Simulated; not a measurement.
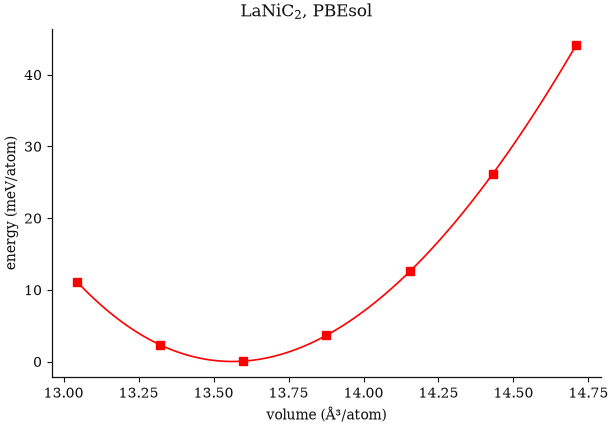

The figure shows the energy against volume for LaNiC₂, space group Amm2 (No. 38).

Cell as given: a = 3.997 Å, b = 3.809 Å, c = 3.809 Å, α = 73.13°, β = 90.00°, γ = 90.00°; 4 atoms.

Method: plane-wave DFT, collinear spins; energies at scaled volumes of the given cell, shape and fractions fixed, counted from the fit's minimum, third-order Birch-Murnaghan fit. Level: PBEsol, collinear spin.

k mesh 7×7×7; occupations Fermi–Dirac; smearing width 0.05 eV; potentials built-in PAW; wave cutoff 420 eV; density cutoff 1680 eV.

The numbers behind the figure:

```csv
volume (Å³/atom),energy (meV/atom)
13.04,11.14
13.32,2.33
13.60,0.05
13.88,3.66
14.15,12.57
14.43,26.22
14.71,44.16
```

Keep in mind: the atomic fractions, and in a volume scan the shape, are frozen while scaling, which makes layered, chain and framework solids too stiff.

The PBEsol equation of state behind this (4 atoms in its input) took 1.7 min of wall time on 2 threads of Arm Neoverse V2. The host was shared, and the program was a development build.
